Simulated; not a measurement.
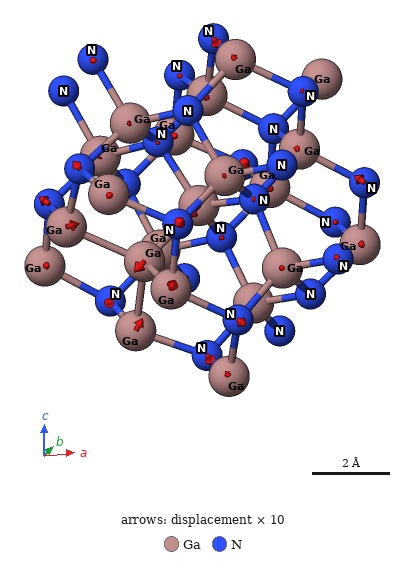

A relaxation of a defect cell of composition Ga25N23 (cell charge −2). The starting structure is drawn; red arrows show the displacements, 10 times their true length.

The picture is a ball-and-stick view of the atoms within 5.0 Å of the atom that moves most (axes of the cell of the calculation), seen slightly off an axis.

Case: Ga on a N site (b), charge -2, atoms relaxed at the host's cell.

Method: DFT PBE, scalar-relativistic, plane waves, PAW. Settings: plane-wave cutoff 420 eV; k-point mesh 3 × 3 × 3; occupations gaussian; smearing width 0.01 eV; no spin polarisation; atoms relaxed in a fixed cell; force threshold 0.025 eV/Å; at most 45 steps.

**Describe the change and its energy.**

The energy falls by 0.154 eV per cell of the calculation in 4 geometry steps. Largest force component: 0.91 eV/Å at the start, 0.0088 eV/Å at the end. The atom that moves furthest is a Ga atom (0.054 Å along [−1 −1 −1]). By element the largest moves are Ga 0.054 Å, N 0.038 Å. The cell doesn't change. Among the contacts that change: Ga–Ga 2.246 → 2.200 Å, Ga–N 1.958 → 1.989 Å, Ga–N 1.981 → 2.002 Å, Ga–N 1.927 → 1.911 Å. Among the angles between lasting bonds that change: Ga–Ga–N 102.3° → 104.9°, N–Ga–N 115.2° → 117.7°, Ga–Ga–N 102.8° → 105.2°.

Limits of the set-up: the periodic images lie only 8.3 Å apart, so the values are limited by the cell's size; the cell is charged, on a uniform background, and energies carry no finite-size correction.

A run of the PBE relaxation behind this (48 atoms in its input) needed 5.1 min (wall time) on 4 threads of Arm Neoverse V1, with a peak memory of 3.3 GiB. The command was `dft run input.yaml --threads 4 --pin off --max-ram 8192MiB --backend cpu --events-out ev --progress --plain --runs-dir out`. The machine was shared, and the program was a development build.
